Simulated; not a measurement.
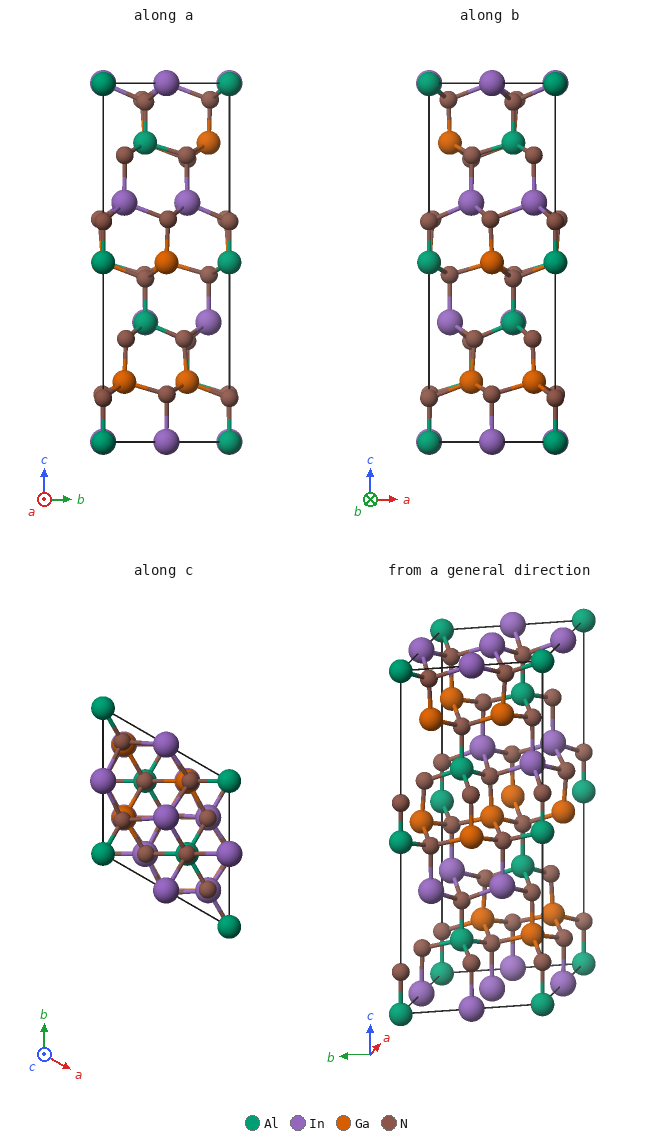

The image is a ball-and-stick drawing of a crystal, viewed along the a axis, along the b axis, along the c axis and from a general direction. The edges of the conventional unit cell are marked.

Treated as bonds: Al–N up to 2.41 Å, Ga–N up to 2.51 Å, In–N up to 2.68 Å (cut-off distances).

The composition is Al2In3Ga3N8.

Question: What is the coordination of Al?

Answer: Four N in a tetrahedral arrangement.

Question: What is the coordination of In?

Answer: Four N in a distorted tetrahedral arrangement.

Question: What kind of network do the bonds form?

Answer: The bonds build a three-dimensional framework.

Its origin is a structure listed in the Materials Project, with elements exchanged, so it need not be a known form of the compound. The final geometry of a relaxation with DFT PBEsol, scalar-relativistic, plane waves, PAW is shown.

Timing: the PBEsol cell relaxation behind this (16 atoms in its input) needed 5 min on 2 threads of virtual AMD Turin (Zen 5), with a peak memory of 1.1 GiB. The host was shared, and the program was a development build.
